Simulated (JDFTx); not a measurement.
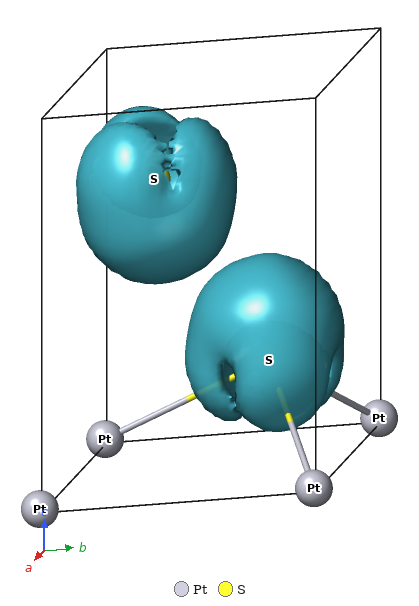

PtS2. Isosurface of the electron localisation function at 0.75 (cyan), seen slightly off an axis. Core shells and regions of very low density are left out. Sticks mark near contacts.

Space group P1; changed on purpose from its base cell (atoms moved at random by about 0.05 A); not relaxed (largest force 1.4 eV/Å); computed pressure about 10 GPa in this cell.

The calculation used Kohn-Sham DFT of a periodic cell, PBE, PseudoDojo-SR-PBE-0.5-standard in JDFTx.

Core electrons are replaced by pseudopotentials, and the valence fields are smoothed inside the atomic spheres.

```
CELL_PARAMETERS angstrom
3.54320 0.00000 0.00000
-1.77160 3.06850 0.00000
0.00000 0.00000 5.03880
ATOMIC_POSITIONS crystal
Pt 0.99943 0.99349 0.01005
S 0.66718 0.33107 0.77169
S 0.33506 0.67148 0.23435
```

**Identify the bonds, lone pairs and shells in this picture.**

The ELF exceeds this value in two regions wrapped around S (the valence shell of each), counted in one cell of 3 atoms. Any copies at cell faces, edges or corners count once. Along the contacts the grid gives the following. Pt–S (2.31 Å): the ELF peaks at about 0.85 in the valence shell of S, 0.8 Å from its nucleus, and is about 0.50 at the midpoint. Pt–S (2.36 Å): the ELF peaks at about 0.85 in the valence shell of S, 0.8 Å from its nucleus, and is about 0.50 at the midpoint.

Timing: the PBE single point behind this (3 atoms in its input) took 21 min of wall time on one thread of Arm Neoverse V1. The command was `jdftx -c 1 -i PtS2.in -o PtS2.out`. The host was shared, so the time is rough.
